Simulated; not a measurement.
NaYF$_{4}$: field-gradient calculation (part 3 of 3)

NaYF$_{4}$ (18 atoms in the cell); DFT, PBE, plane-wave PAW, default files, with spin-orbit coupling; cutoff 420 eV, 4×4×3 k-mesh, Fermi–Dirac smearing of 0.02 eV. The structure derives from a Materials Project entry. It belongs to a series of runs on one base structure; here: spin-orbit coupling.

Geometry of the input (Å; fractional positions):
```
5.9646  0.0000  0.0000
-2.9823  5.1655  0.0000
0.0000  0.0000  6.9758
Na 0.0000  0.0000  0.7850
Na 0.0000  0.0000  0.2150
Na 0.3333  0.6667  0.0000
Y  0.6667  0.3333  0.2461
Y  0.6667  0.3333  0.7539
Y  0.3333  0.6667  0.5000
F  0.9112  0.3017  0.5000
F  0.8942  0.2754  0.0000
F  0.6983  0.6095  0.5000
F  0.7246  0.6188  0.0000
F  0.0753  0.6766  0.2627
F  0.0753  0.6766  0.7373
F  0.3812  0.1058  0.0000
F  0.3905  0.0888  0.5000
F  0.3234  0.3987  0.2627
F  0.3234  0.3987  0.7373
F  0.6013  0.9247  0.2627
F  0.6013  0.9247  0.7373
```

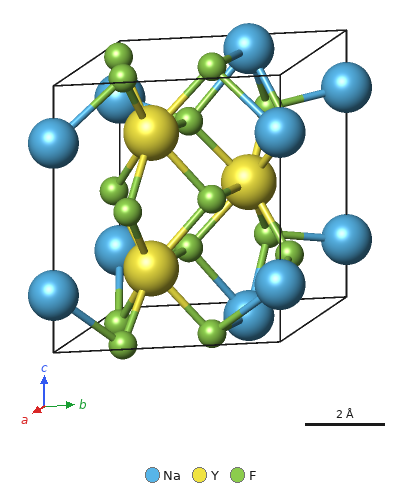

*The input geometry (ball-and-stick view of the cell of the calculation, seen slightly off an axis).*

File populations.tsv, continued
```
12	F	1_2P	0.5	1.887774
12	F	1_2P	1.5	3.772150
13	F	0_2S	0.5	1.858536
13	F	1_2P	0.5	1.873096
13	F	1_2P	1.5	3.742745
14	F	0_2S	0.5	1.864437
14	F	1_2P	0.5	1.885557
14	F	1_2P	1.5	3.767720
15	F	0_2S	0.5	1.864437
15	F	1_2P	0.5	1.885557
15	F	1_2P	1.5	3.767720
16	F	0_2S	0.5	1.864437
16	F	1_2P	0.5	1.885557
16	F	1_2P	1.5	3.767720
17	F	0_2S	0.5	1.864437
17	F	1_2P	0.5	1.885557
17	F	1_2P	1.5	3.767720
```

File rho_z.tsv
```
# z_ang	rho[e/angstrom^3]	m_x[e/angstrom^3]	m_y[e/angstrom^3]	m_z[e/angstrom^3]	m_norm[e/angstrom^3]
# format = dft-planar-average/11
# lattice	5.964624936	0.000000000	0.000000000
# lattice	-2.982312468	5.165516719	0.000000000
# lattice	0.000000000	0.000000000	6.975792880
# sites	18
# site	11	0.000000000	0.000000000	5.476313623
# site	11	0.000000000	0.000000000	1.499479257
# site	11	-0.000000000	3.443677813	0.000000000
# site	39	2.982312468	1.721838906	1.716438274
# site	39	2.982312468	1.721838906	5.259354606
# site	39	-0.000000000	3.443677813	3.487896440
# site	9	4.535092046	1.558608716	3.487896440
# site	9	4.512284811	1.422558820	0.000000000
# site	9	2.347284171	3.148200562	3.487896440
# site	9	2.476510454	3.196473866	0.000000000
# site	9	-1.568773302	3.495058966	1.832476752
# site	9	-1.568773302	3.495058966	5.143316128
# site	9	1.958142139	0.546484033	0.000000000
# site	9	2.064561188	0.458707441	3.487896440
# site	9	0.739889267	2.059389703	1.832476752
# site	9	0.739889267	2.059389703	5.143316128
# site	9	0.828884035	4.776584768	1.832476752
# site	9	0.828884035	4.776584768	5.143316128
0.000000	1.246941e0	0.000000e0	0.000000e0	0.000000e0	0.000000e0
0.145329	1.117876e0	0.000000e0	0.000000e0	0.000000e0	0.000000e0
0.290658	8.068635e-1	0.000000e0	0.000000e0	0.000000e0	0.000000e0
0.435987	4.822949e-1	0.000000e0	0.000000e0	0.000000e0	0.000000e0
0.581316	2.722365e-1	0.000000e0	0.000000e0	0.000000e0	0.000000e0
0.726645	1.857068e-1	0.000000e0	0.000000e0	0.000000e0	0.000000e0
0.871974	1.843939e-1	0.000000e0	0.000000e0	0.000000e0	0.000000e0
1.017303	2.731258e-1	0.000000e0	0.000000e0	0.000000e0	0.000000e0
1.162632	4.625202e-1	0.000000e0	0.000000e0	0.000000e0	0.000000e0
1.307961	7.254765e-1	0.000000e0	0.000000e0	0.000000e0	0.000000e0
1.453290	1.013062e0	0.000000e0	0.000000e0	0.000000e0	0.000000e0
1.598619	1.247805e0	0.000000e0	0.000000e0	0.000000e0	0.000000e0
1.743948	1.334831e0	0.000000e0	0.000000e0	0.000000e0	0.000000e0
1.889277	1.230730e0	0.000000e0	0.000000e0	0.000000e0	0.000000e0
2.034606	9.796711e-1	0.000000e0	0.000000e0	0.000000e0	0.000000e0
2.179935	6.808606e-1	0.000000e0	0.000000e0	0.000000e0	0.000000e0
2.325264	4.329017e-1	0.000000e0	0.000000e0	0.000000e0	0.000000e0
2.470593	2.843939e-1	0.000000e0	0.000000e0	0.000000e0	0.000000e0
2.615922	2.286574e-1	0.000000e0	0.000000e0	0.000000e0	0.000000e0
2.761251	2.517807e-1	0.000000e0	0.000000e0	0.000000e0	0.000000e0
2.906580	3.526042e-1	0.000000e0	0.000000e0	0.000000e0	0.000000e0
3.051909	5.394703e-1	0.000000e0	0.000000e0	0.000000e0	0.000000e0
3.197238	7.922786e-1	0.000000e0	0.000000e0	0.000000e0	0.000000e0
3.342567	1.020427e0	0.000000e0	0.000000e0	0.000000e0	0.000000e0
3.487896	1.112915e0	0.000000e0	0.000000e0	0.000000e0	0.000000e0
3.633225	1.020427e0	0.000000e0	0.000000e0	0.000000e0	0.000000e0
3.778554	7.922786e-1	0.000000e0	0.000000e0	0.000000e0	0.000000e0
3.923883	5.394703e-1	0.000000e0	0.000000e0	0.000000e0	0.000000e0
4.069213	3.526042e-1	0.000000e0	0.000000e0	0.000000e0	0.000000e0
4.214542	2.517807e-1	0.000000e0	0.000000e0	0.000000e0	0.000000e0
4.359871	2.286574e-1	0.000000e0	0.000000e0	0.000000e0	0.000000e0
4.505200	2.843939e-1	0.000000e0	0.000000e0	0.000000e0	0.000000e0
4.650529	4.329017e-1	0.000000e0	0.000000e0	0.000000e0	0.000000e0
4.795858	6.808606e-1	0.000000e0	0.000000e0	0.000000e0	0.000000e0
4.941187	9.796711e-1	0.000000e0	0.000000e0	0.000000e0	0.000000e0
5.086516	1.230730e0	0.000000e0	0.000000e0	0.000000e0	0.000000e0
5.231845	1.334831e0	0.000000e0	0.000000e0	0.000000e0	0.000000e0
5.377174	1.247805e0	0.000000e0	0.000000e0	0.000000e0	0.000000e0
5.522503	1.013062e0	0.000000e0	0.000000e0	0.000000e0	0.000000e0
5.667832	7.254765e-1	0.000000e0	0.000000e0	0.000000e0	0.000000e0
5.813161	4.625202e-1	0.000000e0	0.000000e0	0.000000e0	0.000000e0
5.958490	2.731258e-1	0.000000e0	0.000000e0	0.000000e0	0.000000e0
6.103819	1.843939e-1	0.000000e0	0.000000e0	0.000000e0	0.000000e0
6.249148	1.857068e-1	0.000000e0	0.000000e0	0.000000e0	0.000000e0
6.394477	2.722365e-1	0.000000e0	0.000000e0	0.000000e0	0.000000e0
6.539806	4.822949e-1	0.000000e0	0.000000e0	0.000000e0	0.000000e0
6.685135	8.068635e-1	0.000000e0	0.000000e0	0.000000e0	0.000000e0
6.830464	1.117876e0	0.000000e0	0.000000e0	0.000000e0	0.000000e0
```

File v_z.tsv
```
# z_ang	v_es[eV]	v_tot[eV]	b_x[eV]	b_y[eV]	b_z[eV]
# format = dft-planar-average/11
# xc	pbe
# density_cutoff_ev	1680
# datasets	Na=:simpson_from_first_knot:soft	Y=:simpson_from_first_knot:soft	F=:simpson_from_first_knot:soft
# lattice	5.964624936	0.000000000	0.000000000
# lattice	-2.982312468	5.165516719	0.000000000
# lattice	0.000000000	0.000000000	6.975792880
# sites	18
# site	11	0.000000000	0.000000000	5.476313623
# site	11	0.000000000	0.000000000	1.499479257
# site	11	-0.000000000	3.443677813	0.000000000
# site	39	2.982312468	1.721838906	1.716438274
# site	39	2.982312468	1.721838906	5.259354606
# site	39	-0.000000000	3.443677813	3.487896440
# site	9	4.535092046	1.558608716	3.487896440
# site	9	4.512284811	1.422558820	0.000000000
# site	9	2.347284171	3.148200562	3.487896440
# site	9	2.476510454	3.196473866	0.000000000
# site	9	-1.568773302	3.495058966	1.832476752
# site	9	-1.568773302	3.495058966	5.143316128
# site	9	1.958142139	0.546484033	0.000000000
# site	9	2.064561188	0.458707441	3.487896440
# site	9	0.739889267	2.059389703	1.832476752
# site	9	0.739889267	2.059389703	5.143316128
# site	9	0.828884035	4.776584768	1.832476752
# site	9	0.828884035	4.776584768	5.143316128
0.000000	2.609691e0	-7.683872e0	0.000000e0	0.000000e0	0.000000e0
0.145329	3.058160e0	-7.029346e0	0.000000e0	0.000000e0	0.000000e0
0.290658	4.383532e0	-5.239011e0	0.000000e0	0.000000e0	0.000000e0
0.435987	6.193549e0	-2.790118e0	0.000000e0	0.000000e0	0.000000e0
0.581316	7.936381e0	-3.734896e-1	0.000000e0	0.000000e0	0.000000e0
0.726645	8.693640e0	8.071799e-1	0.000000e0	0.000000e0	0.000000e0
0.871974	7.991993e0	4.805651e-2	0.000000e0	0.000000e0	0.000000e0
1.017303	6.689810e0	-1.783615e0	0.000000e0	0.000000e0	0.000000e0
1.162632	4.707256e0	-4.645046e0	0.000000e0	0.000000e0	0.000000e0
1.307961	1.902487e0	-8.471285e0	0.000000e0	0.000000e0	0.000000e0
1.453290	-6.484779e-1	-1.192017e1	0.000000e0	0.000000e0	0.000000e0
1.598619	-2.266490e0	-1.417866e1	0.000000e0	0.000000e0	0.000000e0
1.743948	-2.694548e0	-1.487723e1	0.000000e0	0.000000e0	0.000000e0
1.889277	-2.001045e0	-1.402548e1	0.000000e0	0.000000e0	0.000000e0
2.034606	-4.662360e-1	-1.194573e1	0.000000e0	0.000000e0	0.000000e0
2.179935	1.702427e0	-8.974963e0	0.000000e0	0.000000e0	0.000000e0
2.325264	4.126345e0	-5.659942e0	0.000000e0	0.000000e0	0.000000e0
2.470593	6.338762e0	-2.689232e0	0.000000e0	0.000000e0	0.000000e0
2.615922	7.259935e0	-1.355773e0	0.000000e0	0.000000e0	0.000000e0
2.761251	6.994198e0	-1.711206e0	0.000000e0	0.000000e0	0.000000e0
2.906580	5.541917e0	-3.680486e0	0.000000e0	0.000000e0	0.000000e0
3.051909	3.382142e0	-6.585276e0	0.000000e0	0.000000e0	0.000000e0
3.197238	1.503063e0	-9.143751e0	0.000000e0	0.000000e0	0.000000e0
3.342567	2.161396e-1	-1.090789e1	0.000000e0	0.000000e0	0.000000e0
3.487896	-1.786179e-1	-1.150495e1	0.000000e0	0.000000e0	0.000000e0
3.633225	2.161396e-1	-1.090789e1	0.000000e0	0.000000e0	0.000000e0
3.778554	1.503063e0	-9.143751e0	0.000000e0	0.000000e0	0.000000e0
3.923883	3.382142e0	-6.585276e0	0.000000e0	0.000000e0	0.000000e0
4.069213	5.541917e0	-3.680486e0	0.000000e0	0.000000e0	0.000000e0
4.214542	6.994198e0	-1.711206e0	0.000000e0	0.000000e0	0.000000e0
4.359871	7.259935e0	-1.355773e0	0.000000e0	0.000000e0	0.000000e0
4.505200	6.338762e0	-2.689232e0	0.000000e0	0.000000e0	0.000000e0
4.650529	4.126345e0	-5.659942e0	0.000000e0	0.000000e0	0.000000e0
4.795858	1.702427e0	-8.974963e0	0.000000e0	0.000000e0	0.000000e0
4.941187	-4.662360e-1	-1.194573e1	0.000000e0	0.000000e0	0.000000e0
5.086516	-2.001045e0	-1.402548e1	0.000000e0	0.000000e0	0.000000e0
5.231845	-2.694548e0	-1.487723e1	0.000000e0	0.000000e0	0.000000e0
5.377174	-2.266490e0	-1.417866e1	0.000000e0	0.000000e0	0.000000e0
5.522503	-6.484779e-1	-1.192017e1	0.000000e0	0.000000e0	0.000000e0
5.667832	1.902487e0	-8.471285e0	0.000000e0	0.000000e0	0.000000e0
5.813161	4.707256e0	-4.645046e0	0.000000e0	0.000000e0	0.000000e0
5.958490	6.689810e0	-1.783615e0	0.000000e0	0.000000e0	0.000000e0
6.103819	7.991993e0	4.805651e-2	0.000000e0	0.000000e0	0.000000e0
6.249148	8.693640e0	8.071799e-1	0.000000e0	0.000000e0	0.000000e0
6.394477	7.936381e0	-3.734896e-1	0.000000e0	0.000000e0	0.000000e0
6.539806	6.193549e0	-2.790118e0	0.000000e0	0.000000e0	0.000000e0
6.685135	4.383532e0	-5.239011e0	0.000000e0	0.000000e0	0.000000e0
6.830464	3.058160e0	-7.029346e0	0.000000e0	0.000000e0	0.000000e0
```

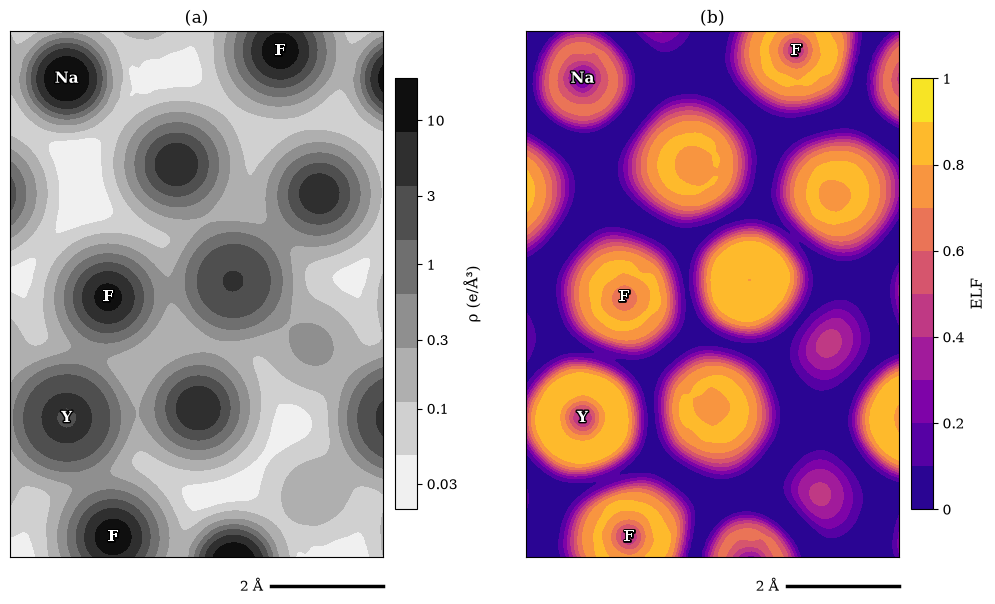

*(a) valence pseudo-density; (b) electron localisation function on the (101) plane of the conventional cell.*

Atoms in the plane: Na, Y and F. Y–F (2.28 Å): ρ at the midpoint is about 0.38 e/Å³; the ELF peaks at about 0.80 in the valence shell of F, 0.6 Å from its nucleus, and drops to about 0.10 between the two atoms. Away from the nuclei the density in this plane falls to 0.02 e/Å³ at its lowest. The strong features right at Na and Y lie inside the PAW spheres (semicore, d or f shells) and say nothing about bonding. The fields are those of the smooth PAW valence density.

Timing: the run behind this (18 atoms in its input) took 2.6 min of wall time on one thread of Intel Xeon Platinum 8488C (Sapphire Rapids). The command was `dft run input.yaml --threads 1 --pin off --max-ram 2560MiB --backend cpu --events-out ev --progress --plain --runs-dir out`. The host was shared, so the time is rough. The program was a development build.
